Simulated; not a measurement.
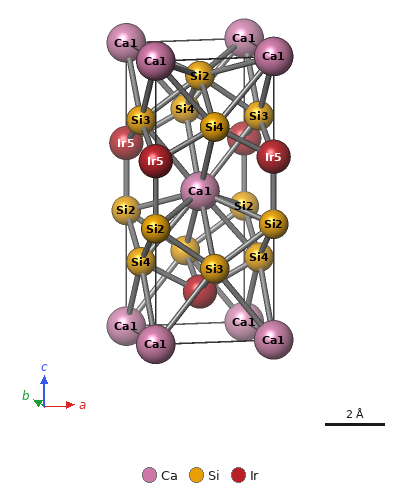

Figure 1. The starting structure (ball-and-stick view of the cell 2 times as large as that of the calculation, set on its symmetry axes, seen slightly off an axis; atoms are numbered from 1 in the order of the input).

## Geometry relaxation of CaIrSi₃ (part 1 of 2)

CaIrSi₃ (5 atoms in the cell), computed with DFT, PBE, plane waves, PAW, no spin polarisation.

The structure derives from a Materials Project entry. Figures and captions count atoms from 1; the log counts them from 0 in places.

**Log**
```
Warning: basis.ecutwfc = 240 eV is below the records' recommended 420 eV, and the density's cutoff is lower with it unless basis.ecutrho_ratio is high enough to keep the records' density cutoff: compare with a run at a higher cutoff
Engine: dft, aarch64-unknown-linux-gnu
Pseudopotentials: kind: paw
Pseudopotential: Ca, paw, valence charge 10, recommended cutoff 420 eV (normal), Ca.paw
Pseudopotential: Si, paw, valence charge 4, recommended cutoff 420 eV (normal), Si.paw
Pseudopotential: Ir, paw, valence charge 17, recommended cutoff 420 eV (normal), Ir.paw
Functional definition: PBE
  parameter kappa = 0.804
  parameter beta = 0.06672455060314922
  exchange = pbe_x(kappa = kappa, mu = beta*pi^2/3)
  correlation = pbe_c(beta = beta)
Crystal: 5 atoms, lattice volume = 85.314 Å³
Basis set: ecut = 240 eV, 737 PW (Γ), exchange–correlation on 60×60×60 points (8 copies of the dense FFT grid, shifted against one another)
Bands: 25, of which v1, the nominal top of the filled ones, is band 20 counted from 1 (19 counted from 0)
Symmetry: 8 space group operations
Space group: I4mm (ITA 107), of the structure as read, at distance tolerance 4.4e-5 Å
k-points: 163 of 1728 (time reversal used)
Non-local potential: Ca, projectors of the file, l = 0: 3, l = 1: 2, l = 2: 2
Non-local potential: Si, projectors of the file, l = 0: 2, l = 1: 2, l = 2: 2
Non-local potential: Ir, projectors of the file, l = 0: 3, l = 1: 2, l = 2: 2, l = 3: 1
PAW form: soft (Blöchl's): semilocal exchange-correlation on the pseudo side does not see the compensation charge
PAW one-centre angular grid: Ca, 110 points (default); XC on 64 Gauss nodes
PAW one-centre angular grid: Si, 110 points (default); XC on 64 Gauss nodes
PAW one-centre angular grid: Ir, 590 points (default); XC on 64 Gauss nodes
Initial density: superposition of atomic densities (neutral atoms: chi_scale 0, normalization atom), corrected by the library's trained network
Initial wavefunctions: pseudopotential atomic-orbital guess
Functional: x = pbe(κ = 0.804, μ = 0.2195149727645171), c = pbe(β = 0.06672455060314922)
SCF iter   1: F=—  HF=-15660.005699 eV  |F-HF|=—  |Δ(HF+E_count)|=         —  Δρ=2.66e-2  dr2=4.16e-1  ethr=1.77e-3  ⟨swp⟩=7.1  Hψ=20545  notcnv=0
preconditioner: auto → Kerker (q_TF=auto, 2.395 Å⁻¹)  [metal: Δε(μ)=0.005 eV  Ē_g=7.318 eV  σ=0.150 eV  W_gap=0.01  n_scr=14 (ndim 8)  ℏωp=19.3 eV  f_vac=0.000  D(μ)=1.77/eV (n_scr^D=10)]
SCF iter   2: F=—  HF=-15659.916699 eV  |F-HF|=—  |Δ(HF+E_count)|=   8.90e-2  Δρ=1.23e-2  dr2=6.64e-2  ethr=1.07e-3  ⟨swp⟩=1.5  Hψ=6422  notcnv=0
SCF iter   3: F=—  HF=-15659.902494 eV  |F-HF|=—  |Δ(HF+E_count)|=   1.42e-2  Δρ=2.13e-3  dr2=2.35e-3  ethr=1.70e-4  ⟨swp⟩=2.0  Hψ=7190  notcnv=0
SCF iter   4: F=—  HF=-15659.902365 eV  |F-HF|=—  |Δ(HF+E_count)|=   1.28e-4  Δρ=2.72e-4  dr2=1.62e-4  ethr=6.03e-6  ⟨swp⟩=2.1  Hψ=5652  notcnv=0
SCF iter   5: F=—  HF=-15659.902340 eV  |F-HF|=—  |Δ(HF+E_count)|=   2.53e-5  Δρ=9.30e-5  dr2=2.03e-5  ethr=4.15e-7  ⟨swp⟩=2.6  Hψ=5307  notcnv=0
SCF iter   6: F=—  HF=-15659.902296 eV  |F-HF|=—  |Δ(HF+E_count)|=   4.42e-5  Δρ=1.62e-5  dr2=2.95e-7  ethr=5.20e-8  ⟨swp⟩=2.2  Hψ=5539  notcnv=0
SCF iter   7: F=-15659.902296 eV  HF=-15659.902296 eV  |F-HF|=4.37e-11  |Δ(HF+E_count)|=   3.47e-9  Δρ=3.93e-6  dr2=1.41e-8  ethr=2.56e-10  ⟨swp⟩=5.5  Hψ=17177  notcnv=0
SCF 1 converged in 7 iterations: F = -15659.902296 eV  dr2 = 1.41e-8
  greatest PAW one-centre occupation: 1.021 electrons in one spin orbital (limit 2), on the Ir atom at site 4 (counted from 0), in its partial waves of l = 1
relax step   1: F+E_penalty+E_count = -15659.90229571 eV  Δ(F+E_penalty+E_count) = +0.000e0 eV  max|allowed force component| = 1.709e-1 eV/Å  Δτ_max = 0.0000 Å  P = +3.899 GPa  Ω = 85.314 Å³  fix = [volume]  reactions: volume +3.899 GPa  (7 SCF iters, dr2 threshold 1.00e-7 eV, accepted)
Initial density: handed on by an earlier stage of this run
Initial wavefunctions: those handed on with the density
iter 1 solved again at ethr=1.44e-6 eV; its pass at ethr=3.10e-3 eV (dr2=5.61e-4 eV) is discarded
SCF iter   1: F=—  HF=-15659.904498 eV  |F-HF|=—  |Δ(HF+E_count)|=         —  Δρ=9.87e-4  dr2=6.19e-4  ethr=1.44e-6  ⟨swp⟩=2.5  Hψ=20710  notcnv=0
preconditioner: auto → Kerker (q_TF=auto, 2.395 Å⁻¹)  [metal: Δε(μ)=0.024 eV  Ē_g=7.356 eV  σ=0.150 eV  W_gap=0.04  n_scr=14 (ndim 8)  ℏωp=19.3 eV  f_vac=0.000  D(μ)=1.77/eV (n_scr^D=10)]
SCF iter   2: F=—  HF=-15659.904348 eV  |F-HF|=—  |Δ(HF+E_count)|=   1.50e-4  Δρ=5.22e-4  dr2=2.18e-4  ethr=1.44e-6  ⟨swp⟩=1.5  Hψ=5681  notcnv=0
SCF iter   3: F=—  HF=-15659.904271 eV  |F-HF|=—  |Δ(HF+E_count)|=   7.73e-5  Δρ=9.61e-5  dr2=1.82e-5  ethr=5.60e-7  ⟨swp⟩=2.0  Hψ=7090  notcnv=0
SCF iter   4: F=—  HF=-15659.904267 eV  |F-HF|=—  |Δ(HF+E_count)|=   3.38e-6  Δρ=5.22e-5  dr2=4.27e-6  ethr=4.68e-8  ⟨swp⟩=2.0  Hψ=5368  notcnv=0
SCF iter   5: F=-15659.904266 eV  HF=-15659.904266 eV  |F-HF|=1.07e-7  |Δ(HF+E_count)|=   7.83e-7  Δρ=1.46e-5  dr2=2.97e-7  ethr=1.28e-9  ⟨swp⟩=3.1  Hψ=15136  notcnv=0
SCF 2 converged in 5 iterations: F = -15659.904266 eV  dr2 = 2.97e-7
  greatest PAW one-centre occupation: 1.022 electrons in one spin orbital (limit 2), on the Ir atom at site 4 (counted from 0), in its partial waves of l = 1
relax step   2: F+E_penalty+E_count = -15659.90426632 eV  Δ(F+E_penalty+E_count) = -1.971e-3 eV  max|allowed force component| = 3.803e-2 eV/Å  Δτ_max = 0.0083 Å  P = +3.705 GPa  Ω = 85.314 Å³  energy of the carried Pulay correction = +4.414e-13 eV  fix = [volume]  reactions: volume +3.705 GPa  (5 SCF iters, dr2 threshold 5.00e-7 eV, accepted)
iter 1 solved again at ethr=3.77e-7 eV; its pass at ethr=3.10e-3 eV (dr2=1.47e-4 eV) is discarded
SCF iter   1: F=—  HF=-15659.904327 eV  |F-HF|=—  |Δ(HF+E_count)|=         —  Δρ=3.25e-4  dr2=1.34e-4  ethr=3.77e-7  ⟨swp⟩=2.3  Hψ=21634  notcnv=0
preconditioner: auto → Kerker (q_TF=auto, 2.395 Å⁻¹)  [metal: Δε(μ)=0.029 eV  Ē_g=7.350 eV  σ=0.150 eV  W_gap=0.05  n_scr=14 (ndim 8)  ℏωp=19.3 eV  f_vac=0.000  D(μ)=1.77/eV (n_scr^D=10)]
SCF iter   2: F=—  HF=-15659.904306 eV  |F-HF|=—  |Δ(HF+E_count)|=   2.06e-5  Δρ=1.84e-4  dr2=4.87e-5  ethr=3.43e-7  ⟨swp⟩=1.0  Hψ=4075  notcnv=0
SCF iter   3: F=—  HF=-15659.904290 eV  |F-HF|=—  |Δ(HF+E_count)|=   1.68e-5  Δρ=3.98e-5  dr2=3.81e-6  ethr=1.25e-7  ⟨swp⟩=2.8  Hψ=6404  notcnv=0
SCF iter   4: F=—  HF=-15659.904289 eV  |F-HF|=—  |Δ(HF+E_count)|=   9.24e-7  Δρ=2.00e-5  dr2=7.61e-7  ethr=9.77e-9  ⟨swp⟩=2.1  Hψ=5666  notcnv=0
SCF iter   5: F=-15659.904289 eV  HF=-15659.904289 eV  |F-HF|=2.29e-9  |Δ(HF+E_count)|=   9.24e-8  Δρ=8.84e-6  dr2=5.58e-8  ethr=2.32e-10  ⟨swp⟩=2.8  Hψ=14693  notcnv=0
SCF 3 converged in 5 iterations: F = -15659.904289 eV  dr2 = 5.58e-8
relax step   3: F+E_penalty+E_count = -15659.90428859 eV  Δ(F+E_penalty+E_count) = -2.227e-5 eV  max|allowed force component| = 1.006e-2 eV/Å  Δτ_max = 0.0048 Å  P = +3.671 GPa  Ω = 85.314 Å³  energy of the carried Pulay correction = +2.626e-13 eV  fix = [volume]  reactions: volume +3.671 GPa  (5 SCF iters, dr2 threshold 9.04e-8 eV, accepted)
iter 1 solved again at ethr=4.23e-8 eV; its pass at ethr=3.10e-3 eV (dr2=1.65e-5 eV) is discarded
SCF iter   1: F=—  HF=-15659.904409 eV  |F-HF|=—  |Δ(HF+E_count)|=         —  Δρ=1.22e-4  dr2=1.31e-5  ethr=4.23e-8  ⟨swp⟩=2.3  Hψ=21624  notcnv=0
preconditioner: auto → Kerker (q_TF=auto, 2.395 Å⁻¹)  [metal: Δε(μ)=0.028 eV  Ē_g=7.350 eV  σ=0.150 eV  W_gap=0.05  n_scr=14 (ndim 8)  ℏωp=19.3 eV  f_vac=0.000  D(μ)=1.77/eV (n_scr^D=10)]
SCF iter   2: F=—  HF=-15659.904408 eV  |F-HF|=—  |Δ(HF+E_count)|=   1.53e-6  Δρ=6.88e-5  dr2=4.70e-6  ethr=3.35e-8  ⟨swp⟩=1.4  Hψ=4855  notcnv=0
SCF iter   3: F=—  HF=-15659.904407 eV  |F-HF|=—  |Δ(HF+E_count)|=   7.43e-7  Δρ=2.55e-5  dr2=1.10e-6  ethr=1.21e-8  ⟨swp⟩=2.4  Hψ=5625  notcnv=0
SCF iter   4: F=-15659.904407 eV  HF=-15659.904407 eV  |F-HF|=2.69e-8  |Δ(HF+E_count)|=   1.94e-7  Δρ=7.26e-6  dr2=7.53e-8  ethr=5.70e-10  ⟨swp⟩=3.0  Hψ=14457  notcnv=0
SCF 4 converged in 4 iterations: F = -15659.904407 eV  dr2 = 7.53e-8
relax step   4: F+E_penalty+E_count = -15659.90440687 eV  Δ(F+E_penalty+E_count) = -1.183e-4 eV  max|allowed force component| = 5.921e-3 eV/Å  Δτ_max = 0.0008 Å  P = +3.655 GPa  Ω = 85.314 Å³  energy of the carried Pulay correction = +6.146e-14 eV  fix = [volume]  reactions: volume +3.655 GPa  (4 SCF iters, dr2 threshold 2.22e-7 eV, accepted)
Initial wavefunctions: pseudopotential atomic-orbital guess (no wavefunctions were taken with the density)
iter 1 solved again at ethr=3.90e-7 eV; its pass at ethr=3.10e-3 eV (dr2=1.52e-4 eV) is discarded
SCF iter   1: F=—  HF=-15659.904369 eV  |F-HF|=—  |Δ(HF+E_count)|=         —  Δρ=2.82e-5  dr2=2.67e-7  ethr=3.90e-7  ⟨swp⟩=3.0  Hψ=30694  notcnv=0
SCF iter   2: F=—  HF=-15659.904370 eV  |F-HF|=—  |Δ(HF+E_count)|=   3.99e-7  Δρ=1.51e-5  dr2=8.96e-8  ethr=6.84e-10  ⟨swp⟩=2.0  Hψ=6310  notcnv=0
SCF iter   3: F=—  HF=-15659.904370 eV  |F-HF|=—  |Δ(HF+E_count)|=   1.34e-8  Δρ=2.73e-6  dr2=1.06e-8  ethr=2.30e-10  ⟨swp⟩=2.7  Hψ=6843  notcnv=0
SCF iter   4: F=—  HF=-15659.904370 eV  |F-HF|=—  |Δ(HF+E_count)|=  7.08e-10  Δρ=1.35e-6  dr2=2.52e-9  ethr=2.71e-11  ⟨swp⟩=2.0  Hψ=5154  notcnv=0
SCF iter   5: F=—  HF=-15659.904370 eV  |F-HF|=—  |Δ(HF+E_count)|=  1.82e-10  Δρ=5.61e-7  dr2=4.96e-10  ethr=6.47e-12  ⟨swp⟩=2.1  Hψ=5142  notcnv=0
SCF iter   6: F=-15659.904370 eV  HF=-15659.904370 eV  |F-HF|=7.28e-12  |Δ(HF+E_count)|=  4.73e-11  Δρ=1.03e-7  dr2=7.62e-12  ethr=1.00e-12  ⟨swp⟩=4.0  Hψ=12801  notcnv=0
SCF 5 converged in 6 iterations: F = -15659.904370 eV  dr2 = 7.62e-12
relax step   5: F+E_penalty+E_count = -15659.90436976 eV  Δ(F+E_penalty+E_count) = +3.712e-5 eV  max|allowed force component| = 5.460e-3 eV/Å  Δτ_max = 0.0000 Å  P = +3.626 GPa  Ω = 85.314 Å³  fix = [volume]  reactions: volume +3.626 GPa  stress off target by 3.91e-1 GPa on what of the cell is left free  SCF on the basis re-selected at this cell (its energy is not comparable with the rows above)  (6 SCF iters)
basis re-selected at this cell: Δ(F+E_penalty+E_count) = +3.712e-5 eV, ΔP = -0.030 GPa vs the last step (what re-selecting the basis moved, of the pressure what is left beyond the Pulay correction that the steps carried, after the strain that the cell walked since its last selection, with what the two solves' SCF thresholds leave and, on support functions, any second-order correction that the steps lacked; it is no measure of the basis error at this ecutwfc). This SCF's stress stands 3.91e-1 GPa from its target on what of the cell is left free (relax.cell.stress_tol is 1.00e-1 GPa) and its largest allowed force component is 5.46e-3 eV/Å (relax.f_tol is 1.00e-2 eV/Å): not within both, so this SCF does not close the relaxation
iter 1 solved again at ethr=9.75e-8 eV; its pass at ethr=3.10e-3 eV (dr2=3.80e-5 eV) is discarded
SCF iter   1: F=—  HF=-15659.904238 eV  |F-HF|=—  |Δ(HF+E_count)|=         —  Δρ=1.63e-4  dr2=3.00e-5  ethr=9.75e-8  ⟨swp⟩=2.3  Hψ=21582  notcnv=0
preconditioner: auto → Kerker (q_TF=auto, 2.395 Å⁻¹)  [metal: Δε(μ)=0.023 eV  Ē_g=7.350 eV  σ=0.150 eV  W_gap=0.04  n_scr=14 (ndim 8)  ℏωp=19.3 eV  f_vac=0.000  D(μ)=1.77/eV (n_scr^D=10)]
SCF iter   2: F=—  HF=-15659.904234 eV  |F-HF|=—  |Δ(HF+E_count)|=   3.78e-6  Δρ=9.18e-5  dr2=1.12e-5  ethr=7.69e-8  ⟨swp⟩=1.0  Hψ=4075  notcnv=0
SCF iter   3: F=—  HF=-15659.904232 eV  |F-HF|=—  |Δ(HF+E_count)|=   2.44e-6  Δρ=3.02e-5  dr2=1.64e-6  ethr=2.86e-8  ⟨swp⟩=2.7  Hψ=5832  notcnv=0
SCF iter   4: F=-15659.904232 eV  HF=-15659.904232 eV  |F-HF|=8.37e-8  |Δ(HF+E_count)|=   3.30e-7  Δρ=1.04e-5  dr2=1.85e-7  ethr=9.81e-10  ⟨swp⟩=5.0  Hψ=15486  notcnv=0
SCF 6 converged in 4 iterations: F = -15659.904232 eV  dr2 = 1.85e-7
relax step   6: F+E_penalty+E_count = -15659.90423153 eV  Δ(F+E_penalty+E_count) = +1.382e-4 eV  max|allowed force component| = 3.129e-3 eV/Å  Δτ_max = 0.0014 Å  P = +3.602 GPa  Ω = 85.314 Å³  energy of the carried Pulay correction = -3.546e-4 eV  fix = [volume]  reactions: volume +3.602 GPa  (4 SCF iters, dr2 threshold 3.83e-7 eV, accepted)
iter 1 solved again at ethr=3.85e-7 eV; its pass at ethr=3.10e-3 eV (dr2=1.50e-4 eV) is discarded
SCF iter   1: F=—  HF=-15659.902760 eV  |F-HF|=—  |Δ(HF+E_count)|=         —  Δρ=8.04e-5  dr2=1.74e-6  ethr=3.85e-7  ⟨swp⟩=3.0  Hψ=30740  notcnv=0
SCF iter   2: F=—  HF=-15659.902762 eV  |F-HF|=—  |Δ(HF+E_count)|=   2.14e-6  Δρ=4.23e-5  dr2=4.61e-7  ethr=4.45e-9  ⟨swp⟩=2.1  Hψ=5765  notcnv=0
SCF iter   3: F=—  HF=-15659.902762 eV  |F-HF|=—  |Δ(HF+E_count)|=   1.30e-7  Δρ=6.43e-6  dr2=4.97e-8  ethr=1.18e-9  ⟨swp⟩=2.6  Hψ=6757  notcnv=0
SCF iter   4: F=—  HF=-15659.902762 eV  |F-HF|=—  |Δ(HF+E_count)|=   2.43e-9  Δρ=2.21e-6  dr2=7.20e-9  ethr=1.27e-10  ⟨swp⟩=2.0  Hψ=5157  notcnv=0
SCF iter   5: F=—  HF=-15659.902762 eV  |F-HF|=—  |Δ(HF+E_count)|=  2.80e-10  Δρ=7.82e-7  dr2=1.04e-9  ethr=1.85e-11  ⟨swp⟩=2.6  Hψ=6358  notcnv=0
SCF iter   6: F=-15659.902762 eV  HF=-15659.902762 eV  |F-HF|=1.82e-12  |Δ(HF+E_count)|=  8.91e-11  Δρ=2.04e-7  dr2=3.57e-11  ethr=1.00e-12  ⟨swp⟩=4.0  Hψ=12933  notcnv=0
SCF 7 converged in 6 iterations: F = -15659.902762 eV  dr2 = 3.57e-11
relax step   7: F+E_penalty+E_count = -15659.90276210 eV  Δ(F+E_penalty+E_count) = +1.469e-3 eV  max|allowed force component| = 3.201e-3 eV/Å  Δτ_max = 0.0000 Å  P = +3.605 GPa  Ω = 85.314 Å³  fix = [volume]  reactions: volume +3.605 GPa  stress off target by 2.67e-1 GPa on what of the cell is left free  SCF on the basis re-selected at this cell (its energy is not comparable with the rows above)  (6 SCF iters)
basis re-selected at this cell: Δ(F+E_penalty+E_count) = +1.469e-3 eV, ΔP = +0.003 GPa vs the last step (what re-selecting the basis moved, of the pressure what is left beyond the Pulay correction that the steps carried, after the strain that the cell walked since its last selection, with what the two solves' SCF thresholds leave and, on support functions, any second-order correction that the steps lacked; it is no measure of the basis error at this ecutwfc). This SCF's stress stands 2.67e-1 GPa from its target on what of the cell is left free (relax.cell.stress_tol is 1.00e-1 GPa) and its largest allowed force component is 3.20e-3 eV/Å (relax.f_tol is 1.00e-2 eV/Å): not within both, so this SCF does not close the relaxation
iter 1 solved again at ethr=7.33e-8 eV; its pass at ethr=3.10e-3 eV (dr2=2.86e-5 eV) is discarded
SCF iter   1: F=—  HF=-15659.902640 eV  |F-HF|=—  |Δ(HF+E_count)|=         —  Δρ=1.30e-4  dr2=2.43e-5  ethr=7.33e-8  ⟨swp⟩=2.3  Hψ=21570  notcnv=0
preconditioner: auto → Kerker (q_TF=auto, 2.395 Å⁻¹)  [metal: Δε(μ)=0.004 eV  Ē_g=7.349 eV  σ=0.150 eV  W_gap=0.01  n_scr=14 (ndim 8)  ℏωp=19.3 eV  f_vac=0.000  D(μ)=1.78/eV (n_scr^D=10)]
SCF iter   2: F=—  HF=-15659.902638 eV  |F-HF|=—  |Δ(HF+E_count)|=   1.79e-6  Δρ=7.38e-5  dr2=8.81e-6  ethr=6.23e-8  ⟨swp⟩=1.0  Hψ=4081  notcnv=0
SCF iter   3: F=—  HF=-15659.902635 eV  |F-HF|=—  |Δ(HF+E_count)|=   2.36e-6  Δρ=1.44e-5  dr2=6.29e-7  ethr=2.26e-8  ⟨swp⟩=2.7  Hψ=6325  notcnv=0
SCF iter   4: F=-15659.902635 eV  HF=-15659.902635 eV  |F-HF|=1.49e-8  |Δ(HF+E_count)|=   1.62e-7  Δρ=7.09e-6  dr2=5.10e-8  ethr=4.58e-10  ⟨swp⟩=5.0  Hψ=15978  notcnv=0
SCF 8 converged in 4 iterations: F = -15659.902635 eV  dr2 = 5.10e-8
relax step   8: F+E_penalty+E_count = -15659.90263531 eV  Δ(F+E_penalty+E_count) = +1.268e-4 eV  max|allowed force component| = 5.022e-4 eV/Å  Δτ_max = 0.0011 Å  P = +3.583 GPa  Ω = 85.314 Å³  energy of the carried Pulay correction = -2.283e-4 eV  fix = [volume]  reactions: volume +3.583 GPa  (4 SCF iters, dr2 threshold 1.79e-7 eV, accepted)
iter 1 solved again at ethr=4.01e-7 eV; its pass at ethr=3.10e-3 eV (dr2=1.56e-4 eV) is discarded
SCF iter   1: F=—  HF=-15659.902742 eV  |F-HF|=—  |Δ(HF+E_count)|=         —  Δρ=5.51e-5  dr2=7.30e-7  ethr=4.01e-7  ⟨swp⟩=3.0  Hψ=30762  notcnv=0
preconditioner: auto → Kerker (q_TF=auto, 2.395 Å⁻¹)  [metal: Δε(μ)=0.004 eV  Ē_g=7.350 eV  σ=0.150 eV  W_gap=0.01  n_scr=14 (ndim 8)  ℏωp=19.3 eV  f_vac=0.000  D(μ)=1.78/eV (n_scr^D=10)]
SCF iter   2: F=—  HF=-15659.902746 eV  |F-HF|=—  |Δ(HF+E_count)|=   3.26e-6  Δρ=2.92e-5  dr2=1.89e-7  ethr=1.87e-9  ⟨swp⟩=2.0  Hψ=6060  notcnv=0
SCF iter   3: F=—  HF=-15659.902746 eV  |F-HF|=—  |Δ(HF+E_count)|=   8.10e-8  Δρ=4.32e-6  dr2=2.03e-8  ethr=4.85e-10  ⟨swp⟩=2.4  Hψ=6416  notcnv=0
SCF iter   4: F=—  HF=-15659.902746 eV  |F-HF|=—  |Δ(HF+E_count)|=   1.52e-9  Δρ=1.25e-6  dr2=1.83e-9  ethr=5.19e-11  ⟨swp⟩=2.0  Hψ=5252  notcnv=0
SCF iter   5: F=—  HF=-15659.902746 eV  |F-HF|=—  |Δ(HF+E_count)|=  1.96e-10  Δρ=4.73e-7  dr2=3.90e-10  ethr=4.68e-12  ⟨swp⟩=2.0  Hψ=6229  notcnv=0
SCF iter   6: F=-15659.902746 eV  HF=-15659.902746 eV  |F-HF|=5.46e-12  |Δ(HF+E_count)|=  9.09e-12  Δρ=1.33e-7  dr2=2.45e-11  ethr=1.00e-12  ⟨swp⟩=4.0  Hψ=12720  notcnv=0
SCF 9 converged in 6 iterations: F = -15659.902746 eV  dr2 = 2.45e-11
relax step   9: F+E_penalty+E_count = -15659.90274564 eV  Δ(F+E_penalty+E_count) = -1.103e-4 eV  max|allowed force component| = 2.710e-3 eV/Å  Δτ_max = 0.0000 Å  P = +3.585 GPa  Ω = 85.314 Å³  fix = [volume]  reactions: volume +3.585 GPa  stress off target by 1.86e-1 GPa on what of the cell is left free  SCF on the basis re-selected at this cell (its energy is not comparable with the rows above)  (6 SCF iters)
basis re-selected at this cell: Δ(F+E_penalty+E_count) = -1.103e-4 eV, ΔP = +0.002 GPa vs the last step (what re-selecting the basis moved, of the pressure what is left beyond the Pulay correction that the steps carried, after the strain that the cell walked since its last selection, with what the two solves' SCF thresholds leave and, on support functions, any second-order correction that the steps lacked; it is no measure of the basis error at this ecutwfc). This SCF's stress stands 1.86e-1 GPa from its target on what of the cell is left free (relax.cell.stress_tol is 1.00e-1 GPa) and its largest allowed force component is 2.71e-3 eV/Å (relax.f_tol is 1.00e-2 eV/Å): not within both, so this SCF does not close the relaxation
Basis set: ecut = 240 eV, 745 PW (Γ), exchange–correlation on 60×60×60 points (8 copies of the dense FFT grid, shifted against one another)
iter 1 solved again at ethr=2.30e-8 eV; its pass at ethr=3.10e-3 eV (dr2=8.95e-6 eV) is discarded
SCF iter   1: F=—  HF=-15659.902647 eV  |F-HF|=—  |Δ(HF+E_count)|=         —  Δρ=7.75e-5  dr2=7.24e-6  ethr=2.30e-8  ⟨swp⟩=2.3  Hψ=21580  notcnv=0
preconditioner: auto → Kerker (q_TF=auto, 2.395 Å⁻¹)  [metal: Δε(μ)=0.005 eV  Ē_g=7.349 eV  σ=0.150 eV  W_gap=0.01  n_scr=14 (ndim 8)  ℏωp=19.3 eV  f_vac=0.000  D(μ)=1.78/eV (n_scr^D=10)]
SCF iter   2: F=—  HF=-15659.902649 eV  |F-HF|=—  |Δ(HF+E_count)|=   1.72e-6  Δρ=4.39e-5  dr2=2.73e-6  ethr=1.86e-8  ⟨swp⟩=1.5  Hψ=4772  notcnv=0
SCF iter   3: F=—  HF=-15659.902648 eV  |F-HF|=—  |Δ(HF+E_count)|=   6.51e-7  Δρ=9.13e-6  dr2=1.70e-7  ethr=6.99e-9  ⟨swp⟩=2.6  Hψ=6101  notcnv=0
SCF iter   4: F=-15659.902648 eV  HF=-15659.902648 eV  |F-HF|=2.57e-8  |Δ(HF+E_count)|=   3.58e-8  Δρ=4.95e-6  dr2=3.97e-8  ethr=2.21e-10  ⟨swp⟩=4.0  Hψ=12633  notcnv=0
SCF 10 converged in 4 iterations: F = -15659.902648 eV  dr2 = 3.97e-8
```

Timing: a run of the PBE fixed-volume relaxation behind this (5 atoms in its input) took 4.3 min of wall time on one thread of Arm Neoverse V1, with a peak memory of 0.46 GiB. Launch command: `dft run input.yaml --threads 1 --pin off --max-ram 2560MiB --backend cpu --events-out ev --progress --plain --runs-dir out`. The host was shared with other jobs. The program was a development build.
